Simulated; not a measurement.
## Band-structure calculation, with input and output: Mg3ZnO4 (part 2 of 2)

Continued. System: Mg3ZnO4 (R-3m, 8 atoms in the cell). Method: DFT, PBE0, plane waves, PAW, no spin polarisation; cutoff 420 eV, 6×6×6 k-mesh, fixed occupations. The structure derives from a Materials Project entry. The geometry comes from this level: r2SCAN.

Geometry of the input (Å; fractional positions):
```
1.4932  0.8621  9.7354
-1.4932  0.8621  9.7354
0.0000  -1.7242  9.7354
Mg 0.7503  0.7503  0.7503
Mg 0.5000  0.5000  0.5000
Mg 0.2497  0.2497  0.2497
Zn 0.0000  0.0000  0.0000
O  0.8748  0.8748  0.8748
O  0.6237  0.6237  0.6237
O  0.3763  0.3763  0.3763
O  0.1252  0.1252  0.1252
```

### Output, continued
```
--- Per-component energies (eV) ---
  E_band       = -1000.600301
  E_kinetic    = 1078.399538
  E_local      = -6542.508298  (includes V_loc(G=0)·N_el)
  E_nonlocal   = 1096.663325
  E_hartree    = 2385.117829
  E_xc         = -405.584870
  E_vxc        = -424.787958  (∫ρ·V_xc dr)
  E_exx        = -303.587791  (= α·E_x^exact, valence–valence)
  E_paw        = -3164.252953  (= ΣΔE_a)
  E_vpaw       = -371.434890  (= ΣTr[D̂ρ^β])
  E_aug_tail   = 0.009506  (compensation charges beyond the density's cutoff)
  E_ewald      = -5515.044926
  E_core_change = 0.375604  (= ΣΔE_core)
  E_smearing   = -0.000000  (= −TS)
  E_closure    = 0.000002  (closes the sum)
  Σ components = -11370.413034   (vs F -11370.413034, Δ=-1.82e-12)
--- Forces (eV/Å), atoms counted from 1 ---
  atom   1  Mg     0.00000000    -0.00000000     0.02957447
  atom   2  Mg     0.00000000     0.00000000    -0.00000000
  atom   3  Mg    -0.00000000     0.00000000    -0.02957447
  atom   4  Zn    -0.00000000     0.00000000     0.00000000
  atom   5  O      0.00000000     0.00000000     0.00059704
  atom   6  O     -0.00000000     0.00000000     0.00440307
  atom   7  O      0.00000000    -0.00000000    -0.00440307
  atom   8  O     -0.00000000     0.00000000    -0.00059704
  max |Σ_I F_I| component: 6.83e-18 eV/Å
--- Stress (GPa, compression-positive) ---
       -0.039826       0.000000       0.000000
        0.000000      -0.039826       0.000000
        0.000000       0.000000       0.024020
  P = ⅓ Tr σ = -0.0185 GPa (-0.185 kbar)
--- Band table (eV; the first three rows and the last of 32) ---
  k-point 0: bands = ["-69.8166", "-69.8164", "-69.7787", "-34.7557", "-34.7386", "-34.6969", "-34.6969", "-34.6967", "-34.6967", "-34.6838", "-34.6588", "-34.6588", "-12.1752", "-11.5218", "-11.4349", "-10.6790", "0.5269", "1.1288", "1.1288", "1.7652", "1.7652", "2.4493", "3.9448", "3.9573", "6.2682", "6.2682", "6.2959", "6.2959", "6.7502", "6.7777", "6.7777", "7.0823", "7.0823", "13.0465", "15.9485", "16.0125", "17.0504", "22.0221", "22.2408"]
  k-point 1: bands = ["-69.8151", "-69.8149", "-69.7774", "-34.7497", "-34.7365", "-34.7145", "-34.7128", "-34.7008", "-34.7003", "-34.6817", "-34.6733", "-34.6620", "-11.8982", "-11.3536", "-11.2087", "-10.5897", "0.8186", "1.0190", "1.2076", "1.6357", "1.7401", "2.6431", "3.5210", "4.1258", "5.3550", "5.4830", "5.6204", "6.0629", "6.0694", "6.0990", "6.5766", "6.8772", "6.9521", "14.4063", "16.8195", "17.3032", "18.2397", "21.4952", "21.7128"]
  k-point 2: bands = ["-69.8122", "-69.8121", "-69.7746", "-34.7499", "-34.7447", "-34.7377", "-34.7311", "-34.7085", "-34.7074", "-34.6992", "-34.6811", "-34.6684", "-11.2592", "-10.9520", "-10.7664", "-10.4232", "0.8048", "1.0908", "1.2343", "1.4800", "1.8685", "2.6471", "3.0520", "3.3947", "3.5393", "4.0737", "5.4077", "5.5159", "5.6368", "5.7058", "6.1871", "6.6254", "6.7893", "16.1147", "17.8736", "18.2954", "19.3274", "20.0886", "20.6603"]
  k-point 31: bands = ["-69.8166", "-69.8164", "-69.7787", "-34.7558", "-34.7385", "-34.6970", "-34.6970", "-34.6967", "-34.6967", "-34.6838", "-34.6588", "-34.6588", "-12.0862", "-11.8474", "-11.0523", "-10.8268", "0.6036", "1.1288", "1.1288", "1.7651", "1.7651", "2.5178", "2.9575", "5.6696", "5.7705", "6.1609", "6.1609", "6.5483", "6.5483", "6.5936", "6.5936", "7.1208", "7.1208", "13.5911", "14.8810", "16.5821", "17.0996", "21.7077", "22.2907"]
```

### File bands.tsv
```
# k_distance	band_0	band_1	band_2	band_3	band_4	band_5	band_6	band_7	band_8	band_9	band_10	band_11	band_12	band_13	band_14	band_15	band_16	band_17	band_18	band_19	band_20	band_21	band_22	band_23	band_24	band_25	band_26	band_27	band_28	band_29	band_30	band_31	band_32	band_33	band_34	band_35	band_36	band_37	band_38
# fermi_ev = 7.120810
# lock_threshold_ev = 1e-6
# [0, 0, 0] at k_distance = 0.000000
# [0.5, 0.5, 0.5] at k_distance = 0.322697
# [0.828105336, 0.171894664, 0.5] at k_distance = 1.703288
# [0.5, -0.171894664, 0.171894664] at k_distance = 1.921768
# [0.5, 0, 0] at k_distance = 2.645061
# [0.335947332, -0.335947332, 0] at k_distance = 3.360056
# [0.664052668, 0, 0.335947332] at k_distance = 3.576030
# [0.5, 0, 0.5] at k_distance = 4.266325
# levels_relative_to = fermi_ev
# free_energy_ev = -11370.413034
# largest_residual_norms_ev = 1.036e-4 1.909e-4 6.825e-5 1.925e-4 1.852e-4 2.172e-4 2.230e-4 2.034e-4 2.205e-4 1.947e-4 2.097e-4 2.087e-4 3.544e-4 2.834e-4 2.841e-4 3.110e-4 1.564e-3 1.723e-3 1.712e-3 2.858e-3 2.904e-3 1.160e-3 1.426e-3 8.637e-4 9.417e-4 1.660e-3 1.649e-3 1.185e-3 1.380e-3 1.111e-3 1.232e-3 9.443e-4 9.801e-4 6.114e-4 1.108e-3 1.085e-3 1.659e-3 1.303e-3 1.882e-3
0.000000	-76.937413	-76.937166	-76.899536	-41.876551	-41.859414	-41.817756	-41.817756	-41.817554	-41.817554	-41.804592	-41.779597	-41.779597	-19.296003	-18.642657	-18.555680	-17.799809	-6.593900	-5.991992	-5.991992	-5.355654	-5.355654	-4.671501	-3.176002	-3.163497	-0.852589	-0.852589	-0.824946	-0.824946	-0.370601	-0.343152	-0.343152	-0.038552	-0.038552	5.925722	8.827687	8.891641	9.929630	14.901241	15.119998
0.322697	-76.937418	-76.937165	-76.899537	-41.876640	-41.859296	-41.817762	-41.817762	-41.817548	-41.817548	-41.804621	-41.779597	-41.779597	-19.206977	-18.968174	-18.173063	-17.947615	-6.517227	-5.991994	-5.991994	-5.355714	-5.355714	-4.603047	-4.163352	-1.451235	-1.350351	-0.959914	-0.959914	-0.572546	-0.572546	-0.527174	-0.527174	0.000000	0.000000	6.470270	7.760193	9.461280	9.978796	14.586859	15.169899
1.703288	-76.930772	-76.930771	-76.893430	-41.866615	-41.863555	-41.862605	-41.861108	-41.849052	-41.848546	-41.817240	-41.815869	-41.802472	-17.800847	-17.794836	-17.478811	-17.469561	-6.118139	-6.108720	-5.739896	-5.676923	-5.637715	-4.130533	-3.957015	-3.793406	-3.641099	-3.423747	-3.381150	-2.838490	-2.633279	-1.572927	-1.469715	-0.893919	-0.861452	11.000304	12.264376	12.282621	12.946172	13.035151	14.389135
1.921768	-76.930772	-76.930771	-76.893430	-41.866615	-41.863555	-41.862605	-41.861108	-41.849052	-41.848546	-41.817240	-41.815869	-41.802472	-17.800847	-17.794836	-17.478811	-17.469561	-6.118139	-6.108720	-5.739896	-5.676923	-5.637715	-4.130533	-3.957015	-3.793406	-3.641099	-3.423747	-3.381150	-2.838490	-2.633279	-1.572927	-1.469715	-0.893919	-0.861452	11.000304	12.264376	12.282621	12.946172	13.035151	14.389135
2.645061	-76.931507	-76.931473	-76.894098	-41.886103	-41.881267	-41.860847	-41.845824	-41.833164	-41.831719	-41.829141	-41.802581	-41.792432	-17.939411	-17.900823	-17.627491	-17.513596	-6.675790	-6.048637	-5.931203	-5.324465	-5.095808	-5.013041	-4.717894	-4.373679	-3.981361	-2.436442	-2.047084	-1.915362	-1.583482	-1.515479	-1.115064	-0.666957	-0.389142	9.880056	10.019330	11.051051	11.845125	12.989223	13.110351
3.360056	-76.930769	-76.930769	-76.893427	-41.866400	-41.863125	-41.862978	-41.861413	-41.848931	-41.848666	-41.816917	-41.816216	-41.802475	-17.798889	-17.796100	-17.476171	-17.471741	-6.113729	-6.111670	-5.741566	-5.668733	-5.645607	-4.132869	-3.913032	-3.861342	-3.584395	-3.523633	-3.277792	-2.886043	-2.622605	-1.585443	-1.464239	-0.903111	-0.846953	11.003369	12.251747	12.287908	12.957666	13.036199	14.394025
3.576030	-76.930769	-76.930769	-76.893427	-41.866400	-41.863125	-41.862978	-41.861413	-41.848931	-41.848666	-41.816917	-41.816216	-41.802475	-17.798889	-17.796100	-17.476171	-17.471741	-6.113729	-6.111670	-5.741566	-5.668733	-5.645607	-4.132869	-3.913032	-3.861342	-3.584395	-3.523633	-3.277792	-2.886043	-2.622605	-1.585443	-1.464239	-0.903111	-0.846953	11.003369	12.251747	12.287908	12.957666	13.036199	14.394025
4.266325	-76.931502	-76.931477	-76.894098	-41.886087	-41.881285	-41.860855	-41.845804	-41.833155	-41.831729	-41.829153	-41.802580	-41.792432	-17.941013	-17.898108	-17.631036	-17.511139	-6.691401	-6.034938	-5.931253	-5.348959	-5.095804	-4.924958	-4.761923	-4.450511	-3.826167	-2.546951	-1.951231	-1.945138	-1.832682	-1.463727	-1.219600	-0.401618	-0.368028	9.611480	9.822603	11.697761	11.767224	12.621405	14.012283
```

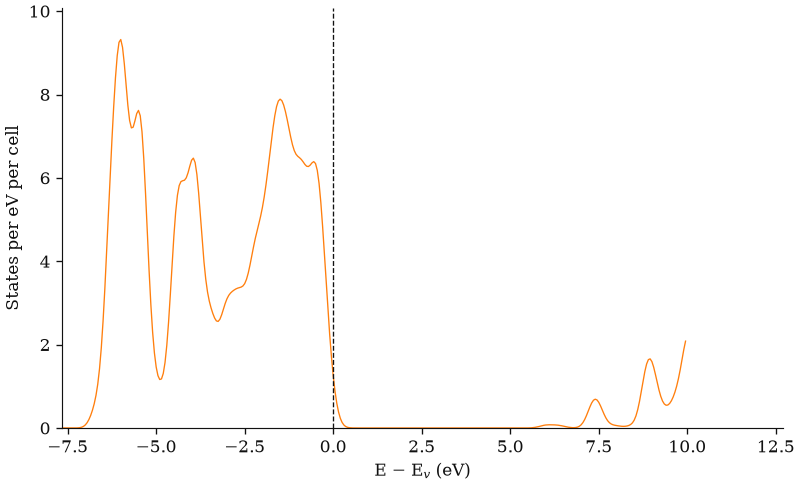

Figure 1. Density of states (the curve is built from the levels of the k mesh with Gaussians 0.4 eV wide, which also blur the band edges), with energies from the valence-band top. There is a gap of 5.93 eV on the k-point mesh. Small ripples come from the finite k-point mesh.

### Key numbers

| quantity | value |
| --- | --- |
| outcome | converged |
| space group (tolerance 0.01 Å) | R-3m (166) |
| electrons treated | 66 |
| free energy | −11370.4130 eV |
| Fermi energy | 7.121 eV |
| gap on the k-point mesh | 5.93 eV |
| pressure | −0.02 GPa |
| largest force (length of the vector) | 0.030 eV/Å |
| wall time | 2.8 min (CPU time 10 min) |
| peak memory | 3.4 GiB |

### Remarks

The program warns: the exchange loop's threshold is looser than advised for the stress; the SCF threshold is looser than advised for the printed stress.

Hardware: 4 threads of Arm Neoverse V1. The host was shared with other jobs. The program was a development build.
